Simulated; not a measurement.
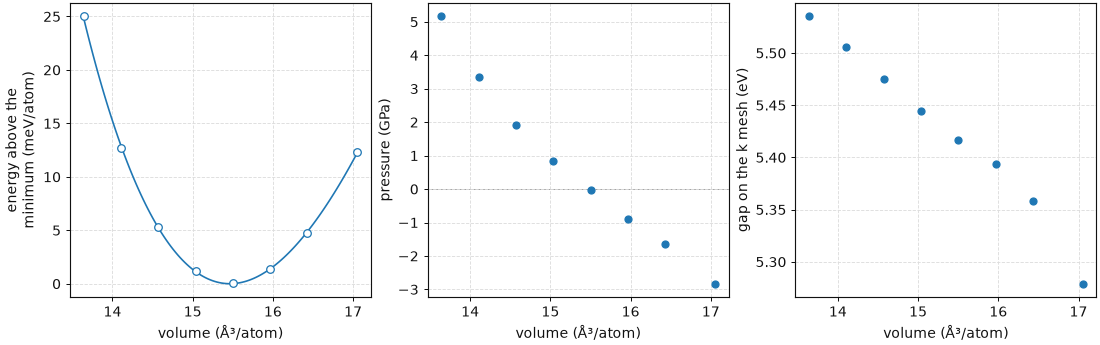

The plot gives the computed energy above the minimum, pressure and gap on the k mesh against volume for SiO₂, space group P6_322 (No. 182).

Starting cell:
```cif
data_structure
_symmetry_space_group_name_H-M 'P 1'
_symmetry_Int_Tables_number 1
_cell_length_a 5.0150
_cell_length_b 5.0150
_cell_length_c 8.5394
_cell_angle_alpha 90.000
_cell_angle_beta 90.000
_cell_angle_gamma 120.000
_cell_volume 186.00
loop_
_atom_site_label
_atom_site_type_symbol
_atom_site_fract_x
_atom_site_fract_y
_atom_site_fract_z
_atom_site_occupancy
Si1 Si 0.66667 0.33333 0.93705 1
Si2 Si 0.66667 0.33333 0.56295 1
Si3 Si 0.33333 0.66667 0.06295 1
Si4 Si 0.33333 0.66667 0.43705 1
O1 O 0.00000 0.41206 0.00000 1
O2 O 0.41206 0.41206 0.50000 1
O3 O 0.58794 0.00000 0.50000 1
O4 O 0.58794 0.58794 0.00000 1
O5 O 0.00000 0.58794 0.50000 1
O6 O 0.66667 0.33333 0.75000 1
O7 O 0.33333 0.66667 0.25000 1
O8 O 0.41206 0.00000 0.00000 1
```

Calculation: third-order Birch-Murnaghan fit to density functional energies at scaled volumes of the given relaxed cell, shape and atoms relaxed at each volume (as far as symmetry leaves them free); energies count from the fitted minimum; plane waves with PAW datasets, Γ-centred k mesh. Level: LDA, no spin polarisation.

```
       setting     value
   wave cutoff    420 eV
        k mesh     6×6×4
   occupations  Gaussian
smearing width   0.02 eV
```

Q: How stiff is the solid, and where is its volume at rest?

A: A third-order Birch–Murnaghan fit gives V0 = 15.46 Å³/atom, B0 = 29.1 GPa and B′ = 4.8.

Q: Read off the course of the pressure.

A: It falls from 5.16 GPa at volume 13.640 Å³/atom to −2.83 GPa at 17.050 Å³/atom, and changes sign near 15.48 Å³/atom.

Q: What happens to the gap?

A: It stays open and runs from 5.535 eV at volume 13.640 Å³/atom to 5.279 eV at 17.050 Å³/atom.

Wall times with 12 atoms in the input, where recorded: LDA fixed-volume relaxation (7 runs), 39 to 79 s each; LDA cell relaxation, 63 s. They ran on 2 threads of Arm Neoverse V2. Launch command: `dft run input.yaml --threads 2 --pin off --max-ram 5120MiB --backend cpu --events-out ev --progress --plain --runs-dir out`. Each time covers all that its run computed. The hosts were shared with other jobs. The program was a development build.
